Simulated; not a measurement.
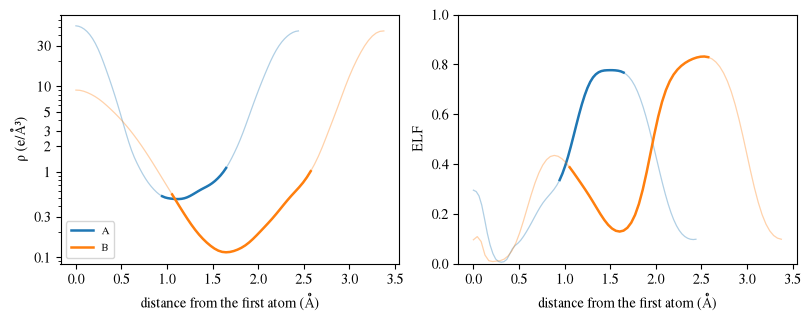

TlGaSe2. Valence electron density and electron localisation function along straight lines between neighbouring atoms. Thin, pale parts lie inside the atomic spheres.

Space group I4/mcm; a structure from a database of computed crystals, not necessarily the ambient phase; started from the database structure prototype, which need not be the ambient phase.

The calculation used DFT, PBEsol, plane waves, PAW.

The density is the valence pseudo-density of a PAW calculation; it isn't the true density close to the nuclei.

```cif
data_structure
_symmetry_space_group_name_H-M 'P 1'
_symmetry_Int_Tables_number 1
_cell_length_a 7.9564
_cell_length_b 7.9564
_cell_length_c 6.3907
_cell_angle_alpha 90.000
_cell_angle_beta 90.000
_cell_angle_gamma 90.000
_cell_volume 404.55
loop_
_atom_site_label
_atom_site_type_symbol
_atom_site_fract_x
_atom_site_fract_y
_atom_site_fract_z
_atom_site_occupancy
Tl1 Tl 0.00000 0.00000 0.25000 1
Tl2 Tl 0.50000 0.50000 0.75000 1
Tl3 Tl 0.00000 0.00000 0.75000 1
Tl4 Tl 0.50000 0.50000 0.25000 1
Ga1 Ga 0.50000 0.00000 0.25000 1
Ga2 Ga 0.00000 0.50000 0.75000 1
Ga3 Ga 0.00000 0.50000 0.25000 1
Ga4 Ga 0.50000 0.00000 0.75000 1
Se1 Se 0.16392 0.33608 0.50000 1
Se2 Se 0.66392 0.83608 0.00000 1
Se3 Se 0.83608 0.33608 0.00000 1
Se4 Se 0.33608 0.83608 0.50000 1
Se5 Se 0.33608 0.16392 0.00000 1
Se6 Se 0.83608 0.66392 0.50000 1
Se7 Se 0.16392 0.66392 0.00000 1
Se8 Se 0.66392 0.16392 0.50000 1
```

### Which curve belongs to which contact (Ga–Se and Tl–Se)? The first atom named is at distance zero.

Curve A: Ga–Se (2.44 Å): ρ is about 0.5 e/Å³ halfway; the ELF is about 0.70 at the midpoint. Curve B: Tl–Se (3.38 Å): the density is about 0.12 e/Å³ at the midpoint; the ELF is about 0.15 at the midpoint (no localised pair shows between them).

Cost: the PBEsol relaxation behind this (8 atoms in its input) took 19 s of wall time on 4 threads of Arm Neoverse V1, with a peak memory of 0.79 GiB. The command was `dft run input.yaml --threads 4 --pin off --max-ram 4608MiB --backend cpu --events-out ev --progress --plain --runs-dir out`. The host was shared, so the time is rough. The program was a development build.
